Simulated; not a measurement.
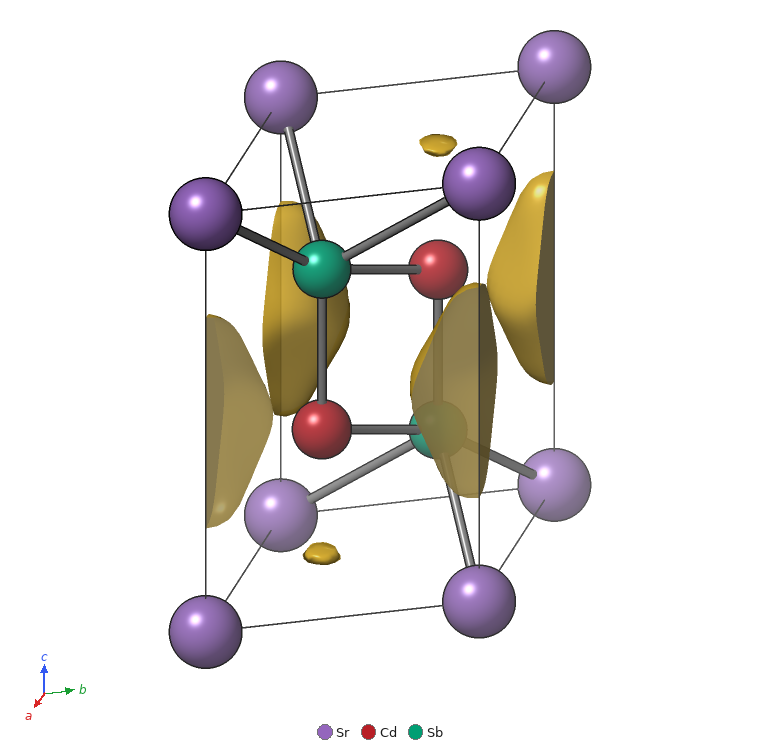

Crystal voids of SrCd2Sb2 in space group P-3m1: the yellow surface encloses the regions where the procrystal electron density, the sum of the densities of spherically averaged neutral Hartree-Fock atoms, is below 0.007 e/bohr³ (1×1×1 cells, view from a free direction). No self-consistent density enters. Pale faces close the region where the drawn box cuts it. From Rb on the atoms have core potentials, so only their outer electrons count. The usual level for crystal voids is 0.002 e/bohr³; this crystal has almost no region below it, so a higher level is used, which marks the interstitial space of lowest density.

The cell is taken from coordinates from a relaxation with DFT, PBEsol, plane waves, PAW.

```xyz
5
Lattice="4.7095 0.0000 0.0000 -2.3547 4.0785 0.0000 0.0000 0.0000 7.7087" Properties=species:S:1:pos:R:3 pbc="T T T"
Sr    0.0000    0.0000    0.0000
Cd    0.0000    2.7190    4.8739
Cd    2.3547    1.3595    2.8348
Sb    0.0000    2.7190    1.9207
Sb    2.3547    1.3595    5.7880
```

What share of the cell is void by this measure?

Answer. The voids take about 6.5 % of the cell (9.6 Å³ of 148.1 Å³) and are bounded by about 26 Å² of surface per cell.

Are the voids connected in the whole crystal?

Answer. They are isolated pockets that do not connect across cells.

How low does the density fall, and where?

Answer. To about 0.0028 e/bohr³ near 0.00, 0.00, 0.50 (fractional), 2.9 Å from the nearest nucleus.

At what density do the voids first join through the crystal?

Answer. At about 0.0082 e/bohr³, as a two-dimensional network in layers parallel to (001).
